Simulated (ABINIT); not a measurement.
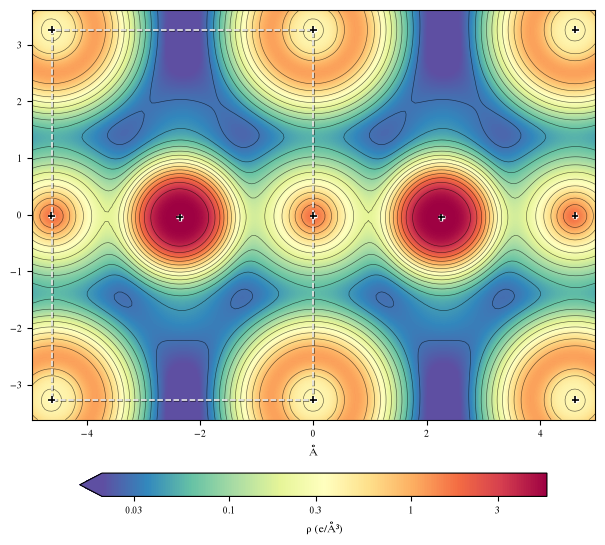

The valence charge density (pseudo) on a plane through atoms (crosses mark nuclei in the plane).

Theory: Kohn-Sham DFT of a periodic cell, PBE, JTH PAW PBE v2.0 (ABINIT 10.8.3).

Candidates:
A. ZrCu, a = 3.25 Å, b = 3.25 Å, c = 3.25 Å, α = 90.00°, β = 90.00°, γ = 90.00°. Space group Pm-3m; a cell that goes back to a database of computed crystals (as listed there, or changed since), not necessarily the ambient phase; computed pressure about 2 GPa in this cell.
B. SiTe$_{2}$, a = 3.80 Å, b = 3.80 Å, c = 7.08 Å, α = 90.00°, β = 90.00°, γ = 120.00°. Space group P-3m1; a cell that goes back to a database of computed crystals (as listed there, or changed since), not necessarily the ambient phase.
C. CsCaH$_{3}$, a = 4.62 Å, b = 4.62 Å, c = 4.62 Å, α = 90.00°, β = 90.00°, γ = 90.00°. Space group P1; a cell that goes back to a database of computed crystals (as listed there, or changed since), not necessarily the ambient phase.

Q: Which system is this?

A: Candidate C: CsCaH$_{3}$ on the (011) plane of the conventional cell, which holds Cs, Ca and H. Ca–H (2.26 Å): ρ is about 0.24 e/Å³ halfway. Ca–H (2.36 Å): the density is about 0.19 e/Å³ at the midpoint.

Time and hardware: 3 timed runs behind this (PBE single point; inputs of 2 to 5 atoms) needed 36 s to 4.6 min of wall time each, on one thread of Intel Xeon Platinum 8488C (Sapphire Rapids) or Intel Xeon at 2.7 GHz. Launch command: `abinit run.abi > log 2>&1`. The hosts were shared, so the times are rough.
